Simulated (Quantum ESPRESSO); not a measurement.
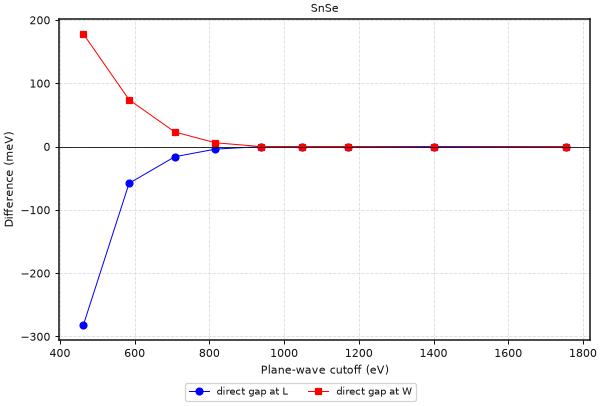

Gaps of SnSe, space group P1 (No. 1), 2 atoms in the cell, atoms moved at random, drawn with an rms of 0.02 Å (a = 4.26 Å, b = 4.26 Å, c = 4.26 Å, α = 60.00°, β = 60.00°, γ = 60.00°) as the plane-wave cutoff is raised, all else fixed. The plot shows differences from the last run. In reduced coordinates of the cell that was run, L is (0.5, 0.5, 0.5) and W is (0.5, 0.25, 0.75). Method: PBE, unnamed-code NC SR PBE, no spin polarisation, no spin-orbit coupling, 4×4×4 k mesh, Methfessel-Paxton smearing of 0.05 eV (Quantum ESPRESSO).

**How well are these gaps converged with the plane-wave cutoff?**

The direct gap at L starts −282 meV from the last run and stays within 10 meV of it from 816.3 eV on. The direct gap at W starts +178 meV from the last run and stays within 10 meV of it from 816.3 eV on.

```csv
plane-wave cutoff,direct gap at L (eV),direct gap at W (eV)
462.6 eV,0.282,2.520
585 eV,0.506,2.416
707.5 eV,0.548,2.365
816.3 eV,0.560,2.348
938.8 eV,0.564,2.342
1048 eV,0.564,2.342
1170 eV,0.564,2.342
1401 eV,0.564,2.341
1755 eV,0.564,2.342
```

The k mesh is coarse (spacing up to 0.45 Å⁻¹), so the values aren't converged. This smearing can shift energies of a crystal with a gap. Spin-orbit coupling is left out, which matters for Sn and Se. LDA, GGA and most meta-GGA functionals understate gaps.

Time and hardware: 9 timed runs behind this (PBE single point; inputs of 2 atoms) took 21 s to 2.4 min of wall time each (median 69 s), on one thread of Arm Neoverse V1. Launch command: `OMP_NUM_THREADS=1 pw.x -in pw.in > pw.out`. The hosts were shared, so the times are rough. Quantum ESPRESSO was version 7.5.
